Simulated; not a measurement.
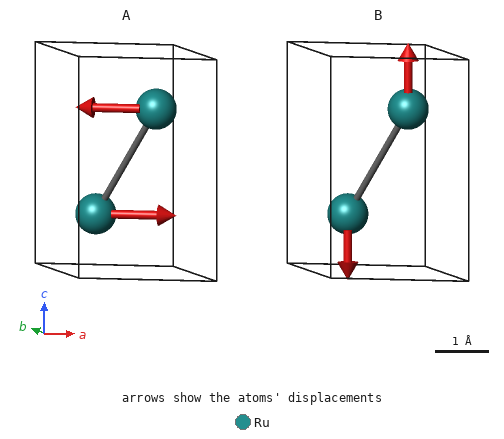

Modes of crystalline Ru relaxed at 7 GPa, space group P6₃/mmc (No. 194), at the zone centre (one member of each degenerate set). Displacements are drawn as red arrows; their common scale and sign are arbitrary. The picture is a ball-and-stick view of the cell of the calculation, seen slightly off an axis.

Theory: DFT PBE, scalar-relativistic, plane waves, PAW.

The frequencies depend somewhat on the k-mesh and the smearing.

Give the symmetry species and the selection rules of each.

A is E₂g, Raman-active by symmetry (196 cm⁻¹). B is B₁g, silent by symmetry (neither infrared- nor Raman-active) (262 cm⁻¹). The crystal has a centre of inversion, so no mode is both. In a metal the free carriers screen the infrared response.

Timing: the PBE phonon run behind this took 28 s of wall time on one thread of AMD EPYC 9R45 (Zen 5), with a peak memory of 1.2 GiB. The host was shared, and the program was a development build.
